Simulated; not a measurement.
Structure data:

```xyz
3
Lattice="3.2792 0.0000 0.0000 -1.6396 2.8399 0.0000 0.0000 0.0000 7.0068" Properties=species:S:1:pos:R:3 pbc="T T T"
W     0.0000    0.0000    0.0000
Se    0.0000    1.8932    1.6847
Se    0.0000    1.8932    5.3220
```

Question: Say what kind of structure these coordinates give.

Answer: The compound is WSe2. The symmetry is that of P-6m2 (No. 187), on a primitive hexagonal lattice. The cell holds 3 atoms (1 W, 2 Se), Z = 1. The neighbours of W are six Se in a trigonal prismatic arrangement at 2.53 Å. About every Se there are three W in a trigonal pyramidal arrangement at 2.53 Å. Some metal-metal contacts may not be counted. The contacts within bonding distance build WSe2 layers parallel to (001).

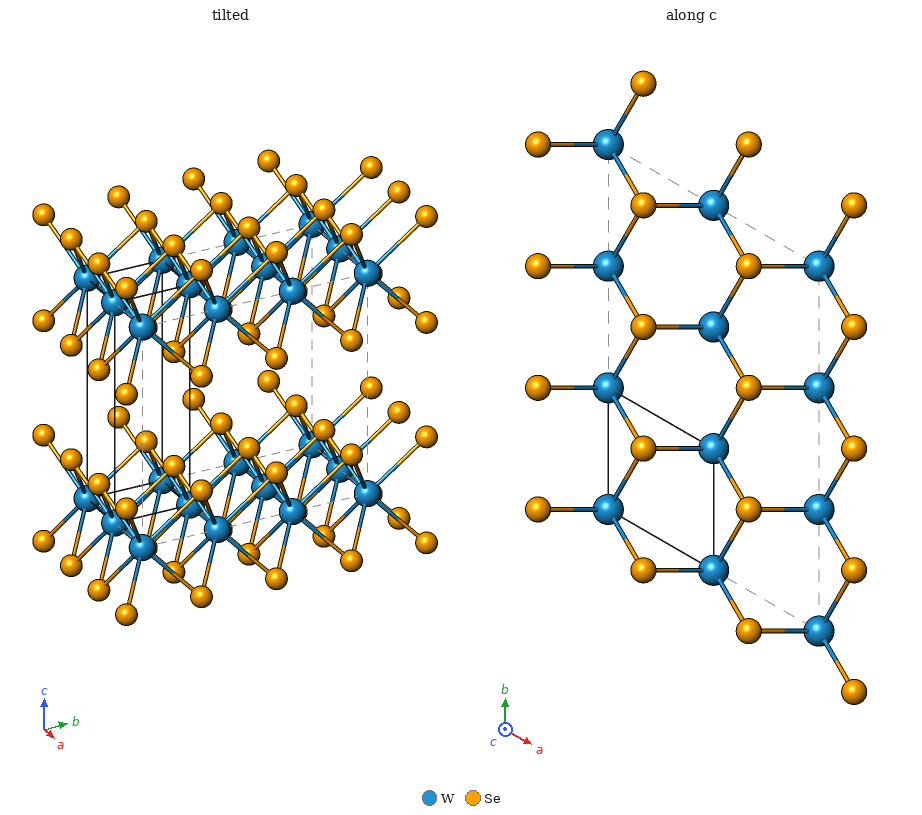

Shown here is a ball-and-stick view of the crystal, taken slightly off an axis and along the c axis. The picture spans 2×3×1 cells, one conventional unit cell being drawn with solid lines. Some neighbours outside the box are added. Colours: tungsten blue, selenium orange.

It derives from a structure listed in the Materials Project, with elements exchanged, so it need not be a known form of the compound. The geometry is the end of a relaxation with DFT PBE+D3(BJ), scalar-relativistic, plane waves, PAW.

Time and hardware: the PBE+D3(BJ) cell relaxation behind this (3 atoms in its input) took 27 s on one thread of Intel Xeon 6975P-C (Granite Rapids), with a peak memory of 0.43 GiB. Launch command: `dft run input.yaml --threads 1 --pin off --max-ram 2560MiB --backend cpu --events-out ev --progress --plain --runs-dir out`. The host was shared, and the program was a development build.
